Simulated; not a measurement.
The calculation's input:

```
crystal:
  lattice:
    - [4.4247933843, 0.0, 0.0]
    - [0.0, 4.4247933843, 0.0]
    - [0.0, 0.0, 4.4247933843]
  atoms:
    - { symbol: Ta, position: [-0.0203399328, 0.5, 0.5] }
    - { symbol: Ta, position: [0.5056637555, 0.0, 0.5] }
    - { symbol: Ta, position: [0.5056637555, 0.5, 0.0] }
    - { symbol: Ta, position: [0.0081261107, 0.0, 0.0] }
    - { symbol: C, position: [0.5027410754, 0.0, 0.0] }
    - { symbol: C, position: [0.0053056802, 0.5, 0.0] }
    - { symbol: C, position: [0.0053056802, 0.0, 0.5] }
basis:
  ecutwfc: 500
kpoints:
  mp_grid: { grid: [10, 10, 10] }
hamiltonian:
  xc: r2scan
scf:
  occupations: { method: gaussian, width: 0.15 }
output:
  forces: true
  stress: true
  eigenvalues: true
  write_density: true
  write_potential: true
  elf: true
  volumetric_format: npy
```

Command:

```sh
dft run input.yaml --threads 2 --pin off --max-ram 5120MiB --backend cpu --events-out ev --progress --plain --runs-dir out
```

Below, planes, directions and counts refer to the conventional cell (a = 4.42 Å, b = 4.42 Å, c = 4.42 Å, α = 90.00°, β = 90.00°, γ = 90.00°).

Space group P4mm; a cell that goes back to a database of computed crystals (as listed there, or changed since), not necessarily the ambient phase; not relaxed (largest force 0.6 eV/Å).

Method: DFT r2SCAN, scalar-relativistic, plane waves, PAW.

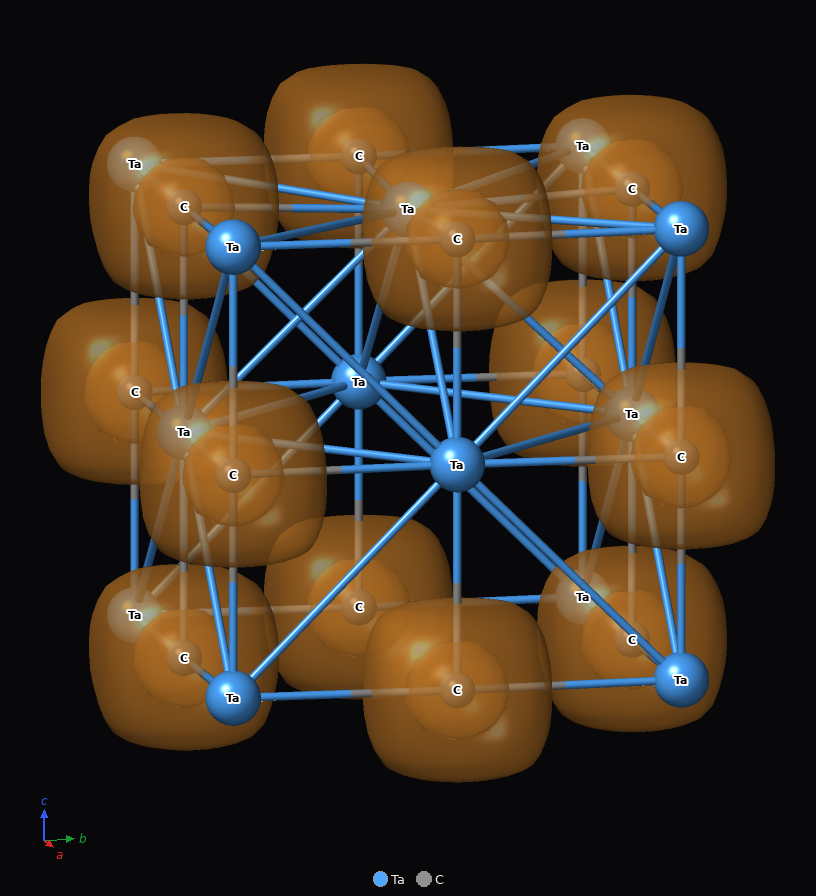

Ta4C3. Isosurface of the electron localisation function at 0.65 (orange), seen slightly off an axis. Core shells and regions of very low density are left out. Sticks mark near contacts.

Core electrons are frozen (PAW), and the valence fields are smoothed inside the atomic spheres.

### Where are the electrons localised?

At this value the surface marks out three regions wrapped around C (the valence shell of each), counted in one cell of 7 atoms. Regions shared between cells count once.

Values along some short contacts:
Ta–C (2.19 Å): the ELF peaks at about 0.75 in the valence shell of C, 0.7 Å from its nucleus, and is about 0.25 at the midpoint. Ta–Ta (3.05 Å): the ELF is about 0.35 at the midpoint.

### Does the calculation give a band gap?

It is gapless in this calculation (a metal or semimetal).

Cost: the r2SCAN single point behind this (7 atoms in its input) took 54 s (wall time) on 2 threads of Intel Xeon Platinum 8259CL (Skylake/Cascade Lake), with a peak memory of 0.8 GiB. The host was shared, and the program was a development build.
